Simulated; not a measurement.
## Geometry relaxation of Zn$_{2}$SiH$_{2}$O$_{5}$ (part 1 of 3)

Zn$_{2}$SiH$_{2}$O$_{5}$ (Imm2, 20 atoms in the cell), computed with DFT LDA, scalar-relativistic, plane waves, PAW, no spin polarisation.

The structure derives from an entry of the Crystallography Open Database.

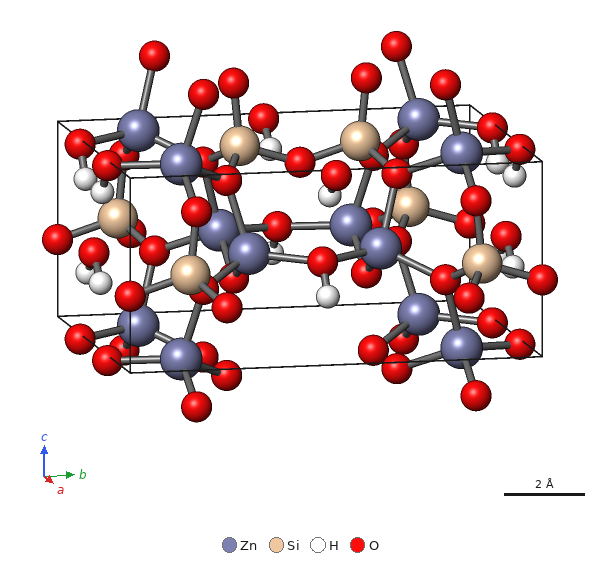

Fig. 1: The input geometry (ball-and-stick view of the cell 2 times as large as that of the calculation, set on its symmetry axes, seen slightly off an axis; bonded neighbours outside the cell are drawn too). An atom can appear more than once, as a periodic image.

**Key numbers**

```json
{"quantity": "outcome", "value": "converged"}
{"quantity": "space group (tolerance 0.01 Å)", "value": "Imm2 (44)"}
{"quantity": "electrons treated", "value": "120"}
{"quantity": "free energy", "value": "−19827.4993 eV"}
{"quantity": "Fermi energy", "value": "4.941 eV"}
{"quantity": "gap on the k-point mesh", "value": "3.28 eV"}
{"quantity": "pressure", "value": "0.00 GPa"}
{"quantity": "final volume", "value": "219.05 Å³"}
{"quantity": "largest force (length of the vector) at the end", "value": "0.002 eV/Å"}
{"quantity": "final cell", "value": "a = 7.189 Å, b = 7.189 Å, c = 7.189 Å, α = 109.56°, β = 84.47°, γ = 139.61°"}
{"quantity": "hardware", "value": "8 threads of Intel Xeon @ 2.50GHz (Skylake/Cascade Lake), 189 GiB of memory available, shared host"}
{"quantity": "wall time", "value": "3.2 min (CPU time 23 min)"}
{"quantity": "peak memory", "value": "1.5 GiB"}
```

**The input**
```yaml
crystal:
  lattice:
    - [-4.1531399486, 5.3152076755, 2.4910314763]
    - [4.1531399486, -5.3152076755, 2.4910314763]
    - [4.1531399486, 5.3152076755, -2.4910314763]
  atoms:
    - { symbol: Zn, position: [0.1606982038, 0.2059468723, 0.3645862869] }
    - { symbol: Zn, position: [0.8413605854, 0.7961119169, 0.6354137131] }
    - { symbol: Zn, position: [0.1606982038, 0.7961119169, 0.9547513315] }
    - { symbol: Zn, position: [0.8413605854, 0.2059468723, 0.0452486685] }
    - { symbol: Si, position: [0.6552937323, 0.5092098224, 0.1460839098] }
    - { symbol: Si, position: [0.3631259126, 0.5092098224, 0.8539160902] }
    - { symbol: H, position: [0.1836278014, 0.5672104787, 0.3835826772] }
    - { symbol: H, position: [0.1836278014, 0.8000451242, 0.6164173228] }
    - { symbol: H, position: [0.6571670829, 0.0662751634, 0.4091080804] }
    - { symbol: H, position: [0.6571670829, 0.2480590025, 0.5908919196] }
    - { symbol: O, position: [0.8417744973, 0.7975729222, 0.3688227912] }
    - { symbol: O, position: [0.428750131, 0.4729517061, 0.6311772088] }
    - { symbol: O, position: [0.8417744973, 0.4729517061, 0.0442015751] }
    - { symbol: O, position: [0.428750131, 0.7975729222, 0.9557984249] }
    - { symbol: O, position: [0.3478655848, 0.1868208064, 0.1610447784] }
    - { symbol: O, position: [0.0257760279, 0.1868208064, 0.8389552216] }
    - { symbol: O, position: [0.02687614, 0.337995786, 0.311119646] }
    - { symbol: O, position: [0.02687614, 0.715756494, 0.688880354] }
    - { symbol: O, position: [0.6062538441, 0.6062538441, 0.0] }
    - { symbol: O, position: [0.5286760146, 0.0286760146, 0.5] }
basis:
  ecutwfc: 420
kpoints:
  mp_grid: { grid: [6, 6, 6] }
hamiltonian:
  xc: lda
scf:
  occupations: { method: gaussian, width: 0.02 }
output:
  forces: true
  stress: true
  eigenvalues: true
  write_density: true
  write_potential: true
  elf: true
  volumetric_format: npy
relax:
  adjacent_minimum: "off"
  f_tol: 0.005
  max_steps: 80
  cell: { stress_tol: 0.05 }
```

Launch command:
```bash
dft run input.yaml --threads 8 --pin off --max-ram 22528MiB --backend cpu --events-out ev --progress --plain --runs-dir out
```

**The program's output**
```
Engine: dft, x86_64-unknown-linux-gnu
Pseudopotentials: kind: paw
Pseudopotential: Zn, paw, valence charge 12, recommended cutoff 420 eV (normal), Zn.paw
Pseudopotential: Si, paw, valence charge 4, recommended cutoff 420 eV (normal), Si.paw
Pseudopotential: H, paw, valence charge 1, recommended cutoff 420 eV (normal), H.paw
Pseudopotential: O, paw, valence charge 6, recommended cutoff 420 eV (normal), O.paw
Functional definition: SPW92
  exchange = slater_x
  correlation = pw_c
Crystal: 20 atoms, lattice volume = 219.956 Å³
Basis set: ecut = 420 eV, 4269 PW (Γ)
Bands: 80, of which v1, the nominal top of the filled ones, is band 60 counted from 1 (59 counted from 0)
Symmetry: 4 space group operations
Space group: Imm2 (ITA 44), of the structure as read, at distance tolerance 6.0e-5 Å
k-points: 46 of 216 (time reversal used)
Non-local potential: Zn, projectors of the file, l = 0: 2, l = 1: 2, l = 2: 3, l = 3: 1
Non-local potential: Si, projectors of the file, l = 0: 2, l = 1: 2, l = 2: 2
Non-local potential: H, projectors of the file, l = 0: 2, l = 1: 1
Non-local potential: O, projectors of the file, l = 0: 2, l = 1: 2, l = 2: 1
PAW form: soft (Blöchl's): semilocal exchange-correlation on the pseudo side does not see the compensation charge
PAW frozen core: Zn, regenerated for the run's functional, and the local potential with it (the file was generated under x = pbe(κ = 0.804, μ = 0.2195149727645171), c = pbe(β = 0.06672455060314922))
PAW frozen core: Si, regenerated for the run's functional, and the local potential with it (the file was generated under x = pbe(κ = 0.804, μ = 0.2195149727645171), c = pbe(β = 0.06672455060314922))
PAW frozen core: O, regenerated for the run's functional, and the local potential with it (the file was generated under x = pbe(κ = 0.804, μ = 0.2195149727645171), c = pbe(β = 0.06672455060314922))
PAW one-centre angular grid: Zn, 590 points (default); XC on 64 Gauss nodes
PAW one-centre angular grid: Si, 110 points (default); XC on 64 Gauss nodes
PAW one-centre angular grid: H, 110 points (default); XC on 64 Gauss nodes
PAW one-centre angular grid: O, 110 points (default); XC on 64 Gauss nodes
Initial density: superposition of atomic densities (neutral atoms: chi_scale 0, normalization atom), corrected by the library's trained network
Initial wavefunctions: pseudopotential atomic-orbital guess
Functional: x = slater, c = lda
SCF iter   1: F=—  HF=-19827.624170 eV  |F-HF|=—  |Δ(HF+E_count)|=         —  Δρ=1.46e-2  dr2=4.06e-1  ethr=1.77e-3  ⟨swp⟩=6.0  Hψ=16184  notcnv=0  defer=172
preconditioner: auto → Resta (q_TF=auto, 2.466 Å⁻¹)  ε∞=4.5  [insulator: Δε(μ)=3.115 eV  Ē_g=14.764 eV  σ=0.020 eV  W_gap=1.00  n_scr=50 (ndim 8)  ℏωp=27.4 eV  f_vac=0.143  D(μ)=0.00/eV (n_scr^D=0)  ε∞_Penn≈4.5]
SCF iter   2: F=—  HF=-19827.504657 eV  |F-HF|=—  |Δ(HF+E_count)|=   1.20e-1  Δρ=4.00e-3  dr2=1.94e-2  ethr=3.38e-4  ⟨swp⟩=2.5  Hψ=6930  notcnv=0  defer=648
SCF iter   3: F=—  HF=-19827.499376 eV  |F-HF|=—  |Δ(HF+E_count)|=   5.28e-3  Δρ=2.01e-3  dr2=6.77e-3  ethr=1.62e-5  ⟨swp⟩=2.6  Hψ=5701  notcnv=0  defer=648
SCF iter   4: F=—  HF=-19827.497728 eV  |F-HF|=—  |Δ(HF+E_count)|=   1.65e-3  Δρ=7.24e-4  dr2=7.63e-4  ethr=5.64e-6  ⟨swp⟩=2.0  Hψ=5074  notcnv=0  defer=648
SCF iter   5: F=—  HF=-19827.497386 eV  |F-HF|=—  |Δ(HF+E_count)|=   3.42e-4  Δρ=2.40e-4  dr2=1.44e-4  ethr=6.36e-7  ⟨swp⟩=2.0  Hψ=5332  notcnv=0  defer=648
SCF iter   6: F=—  HF=-19827.497427 eV  |F-HF|=—  |Δ(HF+E_count)|=   4.09e-5  Δρ=1.80e-4  dr2=5.73e-5  ethr=1.20e-7  ⟨swp⟩=2.0  Hψ=5762  notcnv=0  defer=648
SCF iter   7: F=—  HF=-19827.497438 eV  |F-HF|=—  |Δ(HF+E_count)|=   1.15e-5  Δρ=4.93e-5  dr2=4.33e-6  ethr=4.77e-8  ⟨swp⟩=2.0  Hψ=5792  notcnv=0  defer=648
SCF iter   8: F=—  HF=-19827.497438 eV  |F-HF|=—  |Δ(HF+E_count)|=   5.33e-7  Δρ=1.86e-5  dr2=6.12e-7  ethr=3.61e-9  ⟨swp⟩=2.1  Hψ=5535  notcnv=0  defer=648
SCF iter   9: F=—  HF=-19827.497438 eV  |F-HF|=—  |Δ(HF+E_count)|=   1.45e-7  Δρ=8.07e-6  dr2=1.27e-7  ethr=8.33e-11  ⟨swp⟩=18.9  Hψ=33521  notcnv=0
SCF iter  10: F=-19827.497438 eV  HF=-19827.497438 eV  |F-HF|=7.37e-9  |Δ(HF+E_count)|=   3.11e-8  Δρ=2.75e-6  dr2=1.37e-8  ethr=8.33e-11  ⟨swp⟩=10.0  Hψ=24359  notcnv=0
SCF 1 converged in 10 iterations: F = -19827.497438 eV  dr2 = 1.37e-8
  greatest PAW one-centre occupation: 0.988 electrons in one spin orbital (limit 2), on the Zn atom at site 3 (counted from 0), in its partial waves of l = 2
relax step   1: F+E_penalty+E_count = -19827.49743770 eV  Δ(F+E_penalty+E_count) = +0.000e0 eV  max|allowed force component| = 3.363e-2 eV/Å  Δτ_max = 0.0000 Å  P = -0.270 GPa  Ω = 219.956 Å³  (10 SCF iters, dr2 threshold 1.00e-7 eV, accepted)
Crystal: 20 atoms, lattice volume = 219.562 Å³
Basis set: ecut = 420 eV, 4261 PW (Γ)
Initial density: handed on by an earlier stage of this run
Initial wavefunctions: those handed on with the density
iter 1 solved again at ethr=4.04e-7 eV; its pass at ethr=3.10e-3 eV (dr2=4.85e-4 eV) is discarded
SCF iter   1: F=—  HF=-19827.500573 eV  |F-HF|=—  |Δ(HF+E_count)|=         —  Δρ=7.51e-4  dr2=4.60e-4  ethr=4.04e-7  ⟨swp⟩=2.8  Hψ=14957  notcnv=0
preconditioner: auto → Resta (q_TF=auto, 2.467 Å⁻¹)  ε∞=4.4  [insulator: Δε(μ)=3.277 eV  Ē_g=14.861 eV  σ=0.020 eV  W_gap=1.00  n_scr=50 (ndim 8)  ℏωp=27.5 eV  f_vac=0.131  D(μ)=0.00/eV (n_scr^D=0)  ε∞_Penn≈4.4]
SCF iter   2: F=—  HF=-19827.500445 eV  |F-HF|=—  |Δ(HF+E_count)|=   1.28e-4  Δρ=3.63e-4  dr2=9.98e-5  ethr=3.83e-7  ⟨swp⟩=3.0  Hψ=6163  notcnv=0
SCF iter   3: F=—  HF=-19827.500441 eV  |F-HF|=—  |Δ(HF+E_count)|=   3.85e-6  Δρ=1.02e-4  dr2=1.61e-5  ethr=8.31e-8  ⟨swp⟩=2.0  Hψ=5738  notcnv=0
SCF iter   4: F=—  HF=-19827.500436 eV  |F-HF|=—  |Δ(HF+E_count)|=   4.82e-6  Δρ=3.27e-5  dr2=2.25e-6  ethr=1.34e-8  ⟨swp⟩=2.0  Hψ=5907  notcnv=0
SCF iter   5: F=—  HF=-19827.500436 eV  |F-HF|=—  |Δ(HF+E_count)|=   1.23e-7  Δρ=2.00e-5  dr2=8.65e-7  ethr=1.87e-9  ⟨swp⟩=2.0  Hψ=5875  notcnv=0
SCF iter   6: F=-19827.500436 eV  HF=-19827.500436 eV  |F-HF|=2.87e-8  |Δ(HF+E_count)|=   2.59e-7  Δρ=4.74e-6  dr2=9.72e-8  ethr=1.84e-10  ⟨swp⟩=9.8  Hψ=27679  notcnv=0
SCF 2 converged in 6 iterations: F = -19827.500436 eV  dr2 = 9.72e-8
[... from here on the iterations of each SCF are left out, up to the last one ...]
relax step   2: F+E_penalty+E_count = -19827.50043592 eV  Δ(F+E_penalty+E_count) = -2.998e-3 eV  max|allowed force component| = 2.685e-2 eV/Å  Δτ_max = 0.0067 Å  P = -0.113 GPa  Ω = 219.562 Å³  energy of the carried Pulay correction = +2.150e-3 eV  (6 SCF iters, dr2 threshold 2.21e-7 eV, accepted)
Crystal: 20 atoms, lattice volume = 219.124 Å³
preconditioner: auto → Resta (q_TF=auto, 2.468 Å⁻¹)  ε∞=4.4  [insulator: Δε(μ)=3.280 eV  Ē_g=14.872 eV  σ=0.020 eV  W_gap=1.00  n_scr=50 (ndim 8)  ℏωp=27.5 eV  f_vac=0.131  D(μ)=0.00/eV (n_scr^D=0)  ε∞_Penn≈4.4]
SCF 3 converged in 8 iterations: F = -19827.503293 eV  dr2 = 3.66e-9
relax step   3: F+E_penalty+E_count = -19827.50329348 eV  Δ(F+E_penalty+E_count) = -2.858e-3 eV  max|allowed force component| = 1.748e-2 eV/Å  Δτ_max = 0.0062 Å  P = +0.064 GPa  Ω = 219.124 Å³  energy of the carried Pulay correction = +4.539e-3 eV  (8 SCF iters, dr2 threshold 4.51e-8 eV, accepted)
Crystal: 20 atoms, lattice volume = 219.119 Å³
Basis set: ecut = 420 eV, 4253 PW (Γ)
preconditioner: auto → Resta (q_TF=auto, 2.468 Å⁻¹)  ε∞=4.4  [insulator: Δε(μ)=3.275 eV  Ē_g=14.868 eV  σ=0.020 eV  W_gap=1.00  n_scr=50 (ndim 8)  ℏωp=27.5 eV  f_vac=0.131  D(μ)=0.00/eV (n_scr^D=0)  ε∞_Penn≈4.4]
SCF 4 converged in 6 iterations: F = -19827.503434 eV  dr2 = 1.87e-8
relax step   4: F+E_penalty+E_count = -19827.50343446 eV  Δ(F+E_penalty+E_count) = -1.410e-4 eV  max|allowed force component| = 9.939e-3 eV/Å  Δτ_max = 0.0033 Å  P = +0.045 GPa  Ω = 219.119 Å³  energy of the carried Pulay correction = +4.565e-3 eV  (6 SCF iters, dr2 threshold 1.91e-8 eV, accepted)
Crystal: 20 atoms, lattice volume = 219.088 Å³
preconditioner: auto → Resta (q_TF=auto, 2.468 Å⁻¹)  ε∞=4.4  [insulator: Δε(μ)=3.277 eV  Ē_g=14.869 eV  σ=0.020 eV  W_gap=1.00  n_scr=50 (ndim 8)  ℏωp=27.5 eV  f_vac=0.131  D(μ)=0.00/eV (n_scr^D=0)  ε∞_Penn≈4.4]
SCF 5 converged in 7 iterations: F = -19827.503616 eV  dr2 = 3.77e-9
relax step   5: F+E_penalty+E_count = -19827.50361558 eV  Δ(F+E_penalty+E_count) = -1.811e-4 eV  max|allowed force component| = 3.455e-2 eV/Å  Δτ_max = 0.0041 Å  P = +0.045 GPa  Ω = 219.088 Å³  energy of the carried Pulay correction = +4.739e-3 eV  (7 SCF iters, dr2 threshold 7.79e-9 eV, accepted)
Crystal: 20 atoms, lattice volume = 219.161 Å³
preconditioner: auto → Resta (q_TF=auto, 2.468 Å⁻¹)  ε∞=4.4  [insulator: Δε(μ)=3.275 eV  Ē_g=14.866 eV  σ=0.020 eV  W_gap=1.00  n_scr=50 (ndim 8)  ℏωp=27.5 eV  f_vac=0.132  D(μ)=0.00/eV (n_scr^D=0)  ε∞_Penn≈4.4]
SCF 6 converged in 6 iterations: F = -19827.503278 eV  dr2 = 7.87e-9
relax step   6: F+E_penalty+E_count = -19827.50327814 eV  Δ(F+E_penalty+E_count) = +3.374e-4 eV  max|allowed force component| = 5.254e-3 eV/Å  Δτ_max = 0.0022 Å  P = +0.003 GPa  Ω = 219.161 Å³  energy of the carried Pulay correction = +4.337e-3 eV  (6 SCF iters, dr2 threshold 7.46e-8 eV, accepted)
Crystal: 20 atoms, lattice volume = 219.165 Å³
preconditioner: auto → Resta (q_TF=auto, 2.468 Å⁻¹)  ε∞=4.4  [insulator: Δε(μ)=3.276 eV  Ē_g=14.866 eV  σ=0.020 eV  W_gap=1.00  n_scr=50 (ndim 8)  ℏωp=27.5 eV  f_vac=0.131  D(μ)=0.00/eV (n_scr^D=0)  ε∞_Penn≈4.4]
SCF 7 converged in 5 iterations: F = -19827.503260 eV  dr2 = 8.21e-10
relax step   7: F+E_penalty+E_count = -19827.50325996 eV  Δ(F+E_penalty+E_count) = +1.818e-5 eV  max|allowed force component| = 2.400e-3 eV/Å  Δτ_max = 0.0002 Å  P = +0.000 GPa  Ω = 219.165 Å³  energy of the carried Pulay correction = +4.317e-3 eV  (5 SCF iters, dr2 threshold 1.72e-9 eV, accepted)
Initial wavefunctions: pseudopotential atomic-orbital guess (no wavefunctions were taken with the density)
eigensolver tolerance schedule: the retry pair's looser diagonalisation over-reported the residual by 981.22 of it (diagonalisation noise at 0.17 of the residual, at the tolerance the schedule requests for it); recorded, not acted on — ethr = c·dr2/N_el stays at c = 1.0e-1
preconditioner: auto → Resta (q_TF=auto, 2.468 Å⁻¹)  ε∞=4.4  [insulator: Δε(μ)=3.276 eV  Ē_g=14.866 eV  σ=0.020 eV  W_gap=1.00  n_scr=50 (ndim 8)  ℏωp=27.5 eV  f_vac=0.132  D(μ)=0.00/eV (n_scr^D=0)  ε∞_Penn≈4.4]
SCF 8 converged in 5 iterations: F = -19827.499132 eV  dr2 = 7.28e-11
relax step   8: F+E_penalty+E_count = -19827.49913245 eV  Δ(F+E_penalty+E_count) = +4.128e-3 eV  max|allowed force component| = 2.533e-3 eV/Å  Δτ_max = 0.0000 Å  P = -0.029 GPa  Ω = 219.165 Å³  stress off target by 6.80e-2 GPa  SCF on the basis re-selected at this cell (its energy is not comparable with the rows above)  (5 SCF iters)
basis re-selected at this cell: Δ(F+E_penalty+E_count) = +4.128e-3 eV, ΔP = -0.029 GPa vs the last step (what re-selecting the basis moved, of the pressure what is left beyond the Pulay correction that the steps carried, after the strain that the cell walked since its last selection, with what the two solves' SCF thresholds leave and, on support functions, any second-order correction that the steps lacked; it is no measure of the basis error at this ecutwfc). This SCF's stress stands 6.80e-2 GPa from its target on what of the cell is left free (relax.cell.stress_tol is 5.00e-2 GPa) and its largest allowed force component is 2.53e-3 eV/Å (relax.f_tol is 5.00e-3 eV/Å): not within both, so this SCF does not close the relaxation
Crystal: 20 atoms, lattice volume = 219.100 Å³
preconditioner: auto → Resta (q_TF=auto, 2.468 Å⁻¹)  ε∞=4.4  [insulator: Δε(μ)=3.276 eV  Ē_g=14.868 eV  σ=0.020 eV  W_gap=1.00  n_scr=50 (ndim 8)  ℏωp=27.5 eV  f_vac=0.132  D(μ)=0.00/eV (n_scr^D=0)  ε∞_Penn≈4.4]
SCF 9 converged in 7 iterations: F = -19827.499433 eV  dr2 = 2.77e-9
relax step   9: F+E_penalty+E_count = -19827.49943304 eV  Δ(F+E_penalty+E_count) = -3.006e-4 eV  max|allowed force component| = 1.477e-2 eV/Å  Δτ_max = 0.0023 Å  P = -0.015 GPa  Ω = 219.100 Å³  energy of the carried Pulay correction = +2.828e-4 eV  (7 SCF iters, dr2 threshold 1.16e-8 eV, accepted)
Crystal: 20 atoms, lattice volume = 219.020 Å³
preconditioner: auto → Resta (q_TF=auto, 2.468 Å⁻¹)  ε∞=4.4  [insulator: Δε(μ)=3.276 eV  Ē_g=14.870 eV  σ=0.020 eV  W_gap=1.00  n_scr=50 (ndim 8)  ℏωp=27.5 eV  f_vac=0.131  D(μ)=0.00/eV (n_scr^D=0)  ε∞_Penn≈4.4]
SCF 10 converged in 6 iterations: F = -19827.499906 eV  dr2 = 1.20e-8
relax step  10: F+E_penalty+E_count = -19827.49990568 eV  Δ(F+E_penalty+E_count) = -4.726e-4 eV  max|allowed force component| = 5.781e-3 eV/Å  Δτ_max = 0.0020 Å  P = +0.014 GPa  Ω = 219.020 Å³  energy of the carried Pulay correction = +7.311e-4 eV  (6 SCF iters, dr2 threshold 1.36e-8 eV, accepted)
Crystal: 20 atoms, lattice volume = 219.055 Å³
preconditioner: auto → Resta (q_TF=auto, 2.468 Å⁻¹)  ε∞=4.4  [insulator: Δε(μ)=3.275 eV  Ē_g=14.868 eV  σ=0.020 eV  W_gap=1.00  n_scr=50 (ndim 8)  ℏωp=27.5 eV  f_vac=0.132  D(μ)=0.00/eV (n_scr^D=0)  ε∞_Penn≈4.4]
SCF 11 converged in 7 iterations: F = -19827.499729 eV  dr2 = 4.52e-10
relax step  11: F+E_penalty+E_count = -19827.49972939 eV  Δ(F+E_penalty+E_count) = +1.763e-4 eV  max|allowed force component| = 1.859e-3 eV/Å  Δτ_max = 0.0011 Å  P = -0.002 GPa  Ω = 219.055 Å³  energy of the carried Pulay correction = +5.462e-4 eV  (7 SCF iters, dr2 threshold 2.09e-9 eV, accepted)
iter 1 solved again at ethr=4.69e-7 eV; its pass at ethr=3.10e-3 eV (dr2=5.63e-4 eV) is discarded
SCF iter   1: F=—  HF=-19827.499267 eV  |F-HF|=—  |Δ(HF+E_count)|=         —  Δρ=2.80e-5  dr2=6.07e-8  ethr=4.69e-7  ⟨swp⟩=4.2  Hψ=27843  notcnv=0
eigensolver tolerance schedule: the retry pair's looser diagonalisation over-reported the residual by 9266.75 of it (diagonalisation noise at an unbounded share of the residual, at the tolerance the schedule requests for it); recorded, not acted on — ethr = c·dr2/N_el stays at c = 1.0e-1
preconditioner: auto → Resta (q_TF=auto, 2.468 Å⁻¹)  ε∞=4.4  [insulator: Δε(μ)=3.276 eV  Ē_g=14.869 eV  σ=0.020 eV  W_gap=1.00  n_scr=50 (ndim 8)  ℏωp=27.5 eV  f_vac=0.132  D(μ)=0.00/eV (n_scr^D=0)  ε∞_Penn≈4.4]
SCF iter   2: F=—  HF=-19827.499293 eV  |F-HF|=—  |Δ(HF+E_count)|=   2.60e-5  Δρ=1.42e-5  dr2=1.83e-8  ethr=5.06e-11  ⟨swp⟩=4.0  Hψ=8771  notcnv=0
SCF iter   3: F=—  HF=-19827.499294 eV  |F-HF|=—  |Δ(HF+E_count)|=   4.67e-7  Δρ=5.16e-6  dr2=2.37e-9  ethr=1.52e-11  ⟨swp⟩=2.0  Hψ=5434  notcnv=0
SCF iter   4: F=—  HF=-19827.499294 eV  |F-HF|=—  |Δ(HF+E_count)|=   6.95e-8  Δρ=5.52e-7  dr2=2.67e-10  ethr=1.97e-12  ⟨swp⟩=2.0  Hψ=5925  notcnv=0
SCF iter   5: F=-19827.499294 eV  HF=-19827.499294 eV  |F-HF|=2.55e-11  |Δ(HF+E_count)|=  4.00e-11  Δρ=1.20e-7  dr2=2.57e-11  ethr=1.00e-12  ⟨swp⟩=8.3  Hψ=20508  notcnv=0
SCF 12 converged in 5 iterations: F = -19827.499294 eV  dr2 = 2.57e-11
relax step  12: F+E_penalty+E_count = -19827.49929369 eV  Δ(F+E_penalty+E_count) = +4.357e-4 eV  max|allowed force component| = 1.848e-3 eV/Å  Δτ_max = 0.0000 Å  P = -0.004 GPa  Ω = 219.055 Å³  stress off target by 8.84e-3 GPa  SCF on the basis re-selected at this cell (its energy is not comparable with the rows above)  (5 SCF iters)
```
